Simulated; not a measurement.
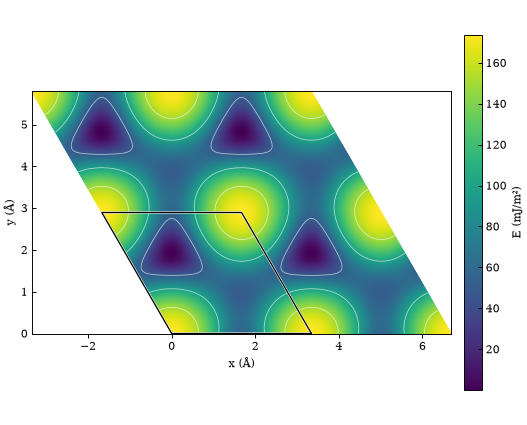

A bilayer of two TaS₂ sheets (1T type) (6 atoms in the cell). 
- The upper layer of a bilayer is slid over the lower one; relaxed at each slide: the heights of all atoms; the origin of the map has S4 above S3.
- Places are given modulo a cell vector. The map is drawn in real space over the plane of the slide.
- The scan uses a 6 × 6 grid; 10 points were computed and 26 follow by symmetry.
- All energies are given in mJ/m² relative to the lowest grid point.
- Theory: DFT PBE+D3(BJ), scalar-relativistic, plane waves, PAW. Settings: cutoff 420 eV, k-mesh 12×12×1, gaussian smearing 0.1 eV, no spin polarisation.

In the figure: a smooth colour map with a few white contour lines, the outline of one cell of the 2 × 2 shown. Between grid points the surface is interpolated.

The lowest grid point is at (2/6, 4/6) of the cell vectors. There is a further well near (4/6, 2/6) of the cell vectors (50 mJ/m² above the lowest at that grid point). The highest grid point, (0/6, 0/6) of the cell vectors, lies 174 mJ/m² above the lowest. On the interpolated surface the easiest way out of the lowest well to the well at (4/6, 2/6) of the cell vectors passes a barrier of about 60 mJ/m². Facing atoms of the upper layer at the lowest point: S above S of a deeper plane, the Ta behind them above Ta; at the highest: S above S, the Ta behind them above S. The relaxed distance between the facing planes is 2.72 Å at the lowest and 3.29 Å at the highest point.

The scan is repeated rigidly (the distance between the facing planes is held at 3.54 Å); all else is set up alike. At a held distance the lowest stacking need not be the one that binds best once the distance relaxes.

Question: How does the landscape change?

Answer: The lowest place stays at (2/6, 4/6) of the cell vectors. The span from the lowest to the highest grid point shrinks from 174 to 31 mJ/m². The easiest pass out of the lowest well goes from about 60 to about 5.1 mJ/m² on the interpolated surfaces. Higher wells of the new map: (4/6, 2/6) of the cell vectors, 3.5 mJ/m² up (that grid point lay 50 mJ/m² up before). In the new map: facing atoms of the upper layer at the lowest point: S above S of a deeper plane, the Ta behind them above Ta; at the highest: S above S, the Ta behind them above S.

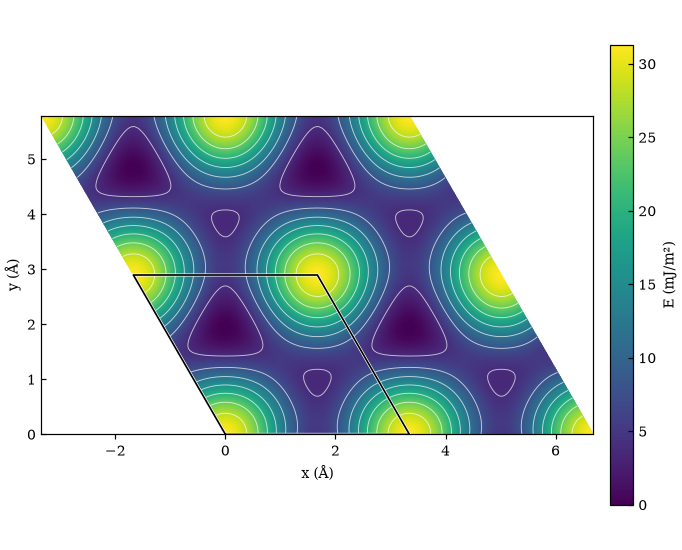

The map after the change, on a colour scale of its own. Drawn: a smooth colour map with a few white contour lines, the outline of one cell of the 2 × 2 shown. Between grid points the surface is interpolated.

Timing: of two timed runs behind this (inputs of 6 atoms), the shorter took 3.8 min of wall time and the longer 15 min, on one thread of Arm Neoverse V2 or Intel Xeon Platinum 8488C (Sapphire Rapids). Launch command: `dft run input.yaml --threads 1 --pin off --max-ram 3072MiB --backend cpu --events-out ev --progress --plain --runs-dir out`. The hosts were shared, so the times are rough. The program was a development build.
